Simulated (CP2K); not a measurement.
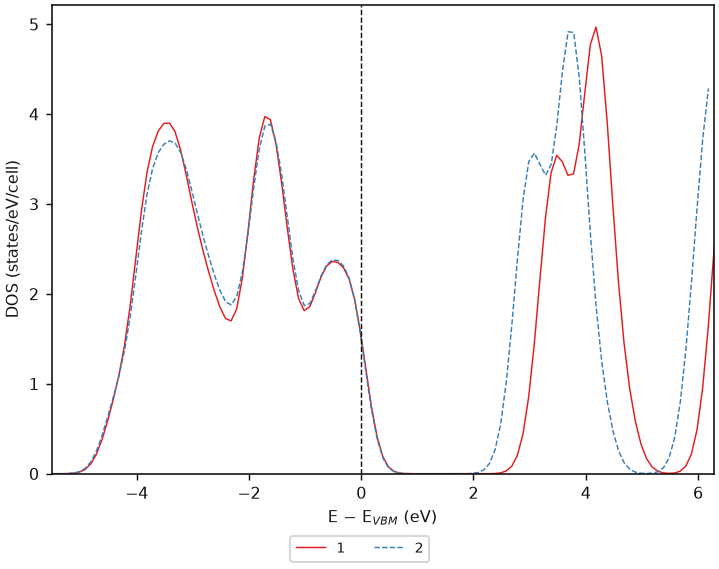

Total densities of states of TiO₂, space group R-3m, 3 atoms in the primitive cell (a = 2.995 Å, c = 20.945 Å (hexagonal axes)), by two methods on the same cell. The DOS curves are built from the levels of the k mesh with Gaussians 0.55 eV wide, which also blur the band edges; ripples of that width can come from the mesh. Each is counted from its own valence-band top.

Question: Which curve is which? The methods: LDA, r2SCAN.

Answer: 1 is r2SCAN; 2 is LDA. r2SCAN gives a gap of 3.03 eV and LDA gives a gap of 2.60 eV.

Settings. r2SCAN: POTENTIAL_UZH Ti GTH-SCAN-q12, O GTH-SCAN-q6; TZVP-MOLOPT-SCAN-GTH basis, no spin polarisation, no spin-orbit coupling, 10×10×10 k mesh, Fermi-Dirac smearing of 0.05 eV (CP2K 2026.2). LDA: GTH_POTENTIALS Ti GTH-PADE-q12, O GTH-PADE-q6; TZVP-MOLOPT-PBE-GTH basis, no spin polarisation, no spin-orbit coupling, 10×10×10 k mesh, Fermi-Dirac smearing of 0.01 eV (CP2K 2026.2).

Gaps are the smallest over all k points computed. The cell is at −3 GPa in r2SCAN and −7 GPa in LDA. The basis of atomic orbitals isn't converged, which shifts gaps and empty levels. LDA, GGA and most meta-GGA functionals understate gaps. The usual form of TiO2 is rutile or anatase.

Wall-clock times with 3 atoms in the input: LDA band structure, 2.3 min; r2SCAN band structure, 5.9 min. They ran on one thread of Arm Neoverse V2. Launch command: `OMP_NUM_THREADS=1 cp2k.psmp -i tio2_bands.inp -o tio2_bands.out`. The times give a sense of scale, and aren't a controlled comparison. The hosts were shared, so the times are rough.
